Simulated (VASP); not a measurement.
TaSe2, space group P-3m1 (No. 164), a = 3.501 Å, b = 3.501 Å, c = 6.320 Å, α = 90.00°, β = 90.00°, γ = 120.00°

```json
{"site": "Ta", "Wyckoff": "1a", "x": "0.0000", "y": "0.0000", "z": "0.0000"}
{"site": "Se", "Wyckoff": "2d", "x": "0.3333", "y": "0.6667", "z": "0.2617"}
```

Source: coordinates from a relaxation with VASP Kohn-Sham DFT of a periodic cell, RPBE with D3, VASP PAW PBE potentials, recommended in VASP 6.6.1.

Question: Describe the coordination of Ta.

Answer: TaSe6: a slightly distorted octahedron (coordination number 6, S = 0.49; next best trigonal prism, S = 15.1). Bonds: 6 × Ta–Se 2.61 Å. The next neighbour, not counted, lies at 3.50 Å.

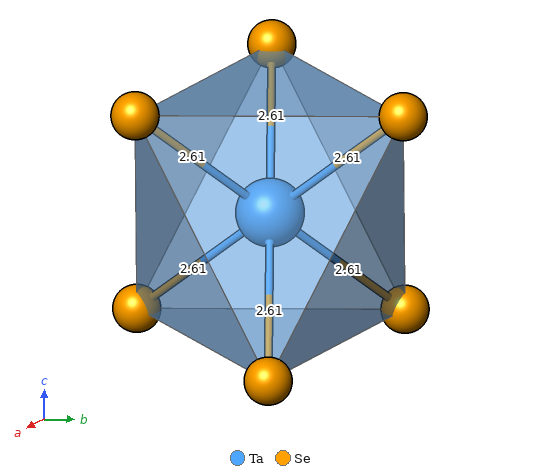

The polyhedron about Ta. Continuous shape measures are computed against ideal polyhedra (0 is ideal; above about 3 the distortion is strong).

The RPBE+D3 cell relaxation behind this (3 atoms in its input) took 3.1 min on one MPI rank of AMD EPYC 9R45 (Zen 5). Launch command: `mpirun -np 1 vasp_std > vasp.out`. The host was shared with other jobs.
